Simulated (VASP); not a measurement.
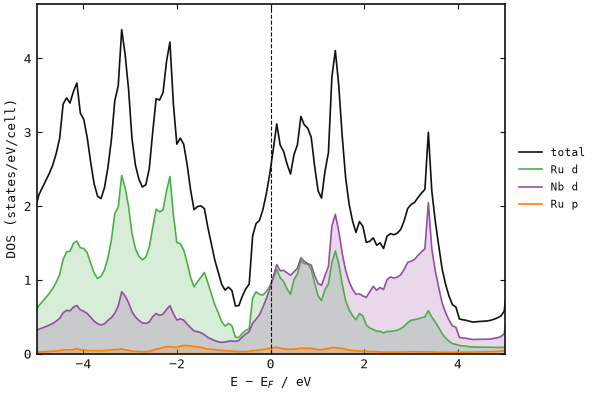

Density of states. Energies are counted from the Fermi level. The partial curves are projected inside the PAW spheres; the rest of the total lies in parts that aren't drawn and between the spheres.

System: NbRu, space group P4/mmm (No. 123), 2 atoms in the cell.

```cif
data_structure
_symmetry_space_group_name_H-M 'P 1'
_symmetry_Int_Tables_number 1
_cell_length_a 3.0699
_cell_length_b 3.0699
_cell_length_c 3.4269
_cell_angle_alpha 90.000
_cell_angle_beta 90.000
_cell_angle_gamma 90.000
_cell_volume 32.30
loop_
_atom_site_label
_atom_site_type_symbol
_atom_site_fract_x
_atom_site_fract_y
_atom_site_fract_z
_atom_site_occupancy
Ru1 Ru 0.50000 0.50000 0.50000 1
Nb1 Nb 0.00000 0.00000 0.00000 1
```

Method: PBE, VASP PAW PBE potentials, release 64 (Ru_pv, Nb_sv), no spin polarisation, no spin-orbit coupling, 11×11×10 k mesh in the self-consistent step, 520 eV cutoff, Fermi-Dirac smearing of 0.1 eV (VASP 6.6.1).

**What is the density of states at the Fermi level?**

It is a metal. The density of states at the Fermi level is about 2.4 per eV and cell (mean within 0.25 eV), or 1.2 per atom.

**Which states dominate at the Fermi level?**

By projected weight, the states within 0.3 eV of the Fermi level are Ru d (47 %) and Nb d (46 %).

The density of states was taken on a 17×17×15 mesh with the tetrahedron method. The cell was derived from a database entry in an earlier step, so it needn't be the measured one.

Timing: the VASP run behind this (2 atoms in its input) took 66 s of wall time on one MPI rank of Intel Xeon 6975P-C (Granite Rapids). Command: `mpirun -np 1 vasp_std > vasp.out`. The host was shared with other jobs.
